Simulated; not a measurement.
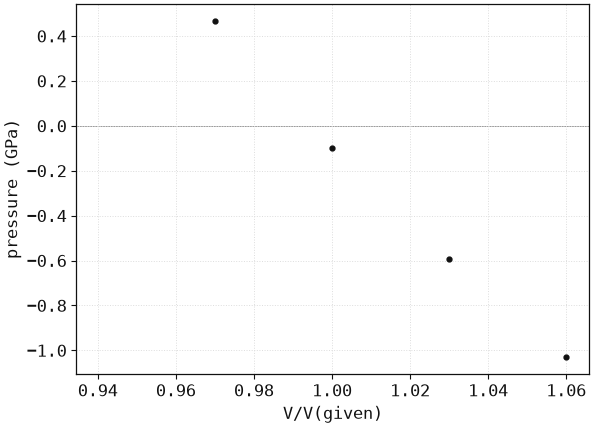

Plotted: pressure against V/V(given) for Ca, space group Fm-3m (No. 225).

The given structure:
```
Ca
1.0
     0.00000    2.78841    2.78841
     2.78841    0.00000    2.78841
     2.78841    2.78841    0.00000
Ca
1
Cartesian
  0.0000 0.0000 0.0000
```

Computed with an electronic-structure code: periodic Kohn-Sham DFT of a crystal at fixed atoms, scaled to the stated factor times the given cell; pressure positive in compression. Level: r2SCAN.

```
       setting            value
        method  frozen-core PAW
    relativity           scalar
        k mesh         13×13×13
   occupations      Fermi–Dirac
smearing width          0.05 eV
   wave cutoff           500 eV
       PAW set           soft_2
```

V(given) is 43.36 Å³/atom.

The point at V/V(given) 0.941 is left out of the plot. What does the calculation give there?

```
V/V(given)  pressure (GPa)
     0.941           1.098
```

Caveats: PAW files made with PBE.

Time and hardware: 5 timed runs behind this took 2.5 to 8.1 s of wall time each (median 3 s), on one thread of Intel Xeon 6975P-C (Granite Rapids). The hosts were shared with other jobs. The program was a development build.
